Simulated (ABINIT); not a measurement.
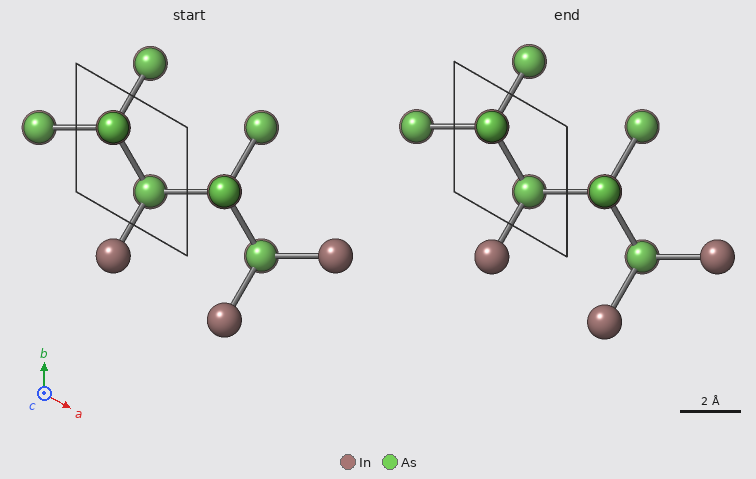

The structure of crystalline InAs (set up in P6_3mc) before (left) and after (right) a relaxation, at one scale.

A ball-and-stick model of the cell of the calculation, repeated 2 × 1 × 1 with one cell outlined, seen along the c axis.

The run lets cell and atoms move.

All numbers below come from Kohn-Sham DFT of a periodic cell, PBE, SG15 NC PBE v1.2 (ABINIT).

Input
```
pp_dirpath "./"
pseudos "In_ONCV_PBE-1.2.upf, As_ONCV_PBE-1.2.upf"

acell 3*1.0 Angstrom
rprim
     4.3113997005     0.0000000000     0.0000000000
    -2.1556998503     3.7337816665     0.0000000000
     0.0000000000     0.0000000000     7.0887855800
ntypat 2
znucl 49 33
natom 4
typat 1 1 2 2
chkprim 0
chksymtnons 0
tolsym 1.0e-6
xred
            1/3            2/3   0.0005881400
            2/3            1/3   0.5005881400
            1/3            2/3   0.3749118600
            2/3            1/3   0.8749118600

ecut 1142.878222 eV
ecutsm 0.5

kptopt 1
ngkpt 5 5 3
nshiftk 1
shiftk 0.0 0.0 0.0

ixc 11

nband 22
occopt 3
tsmear 0.05 eV

nstep 80
tolvrs 1.0e-12

iomode 3
prteig 0
prtebands 0
prtwf 0
prtden 0

ionmov 2
optcell 2
ntime 50
tolmxf 2.0e-5
dilatmx 1.08
```

Launched with:
```bash
abinit run.abi > log 2>&1
```

Q: Describe what moved and what it gained.

A: The run was cut off at its time limit before it had confirmed the relaxation, so the last structure need not be the relaxed one. The atoms keep their places relative to the cell (all moves are under 0.005 Å). The drawn cell changes as follows: a = b 4.311 → 4.375 Å (+1.5 %), c 7.089 → 7.184 Å (+1.3 %); the volume changes by +4.4 %. Among the contacts that change: As–In 2.644 → 2.683 Å. The space group stays P6_3mc (No. 186). Over 7 geometry steps the energy falls by 34.2 meV per cell of the calculation. Largest force component: 0.024 eV/Å at the start, 0.0013 eV/Å at the end. The pressure goes from 2.28 to 0.00 GPa.

The PBE cell relaxation behind this (4 atoms in its input) was stopped at its time limit after 25 min of wall time on one thread of Intel Xeon at 2.7 GHz. The host was shared with other jobs, which can slow a run.
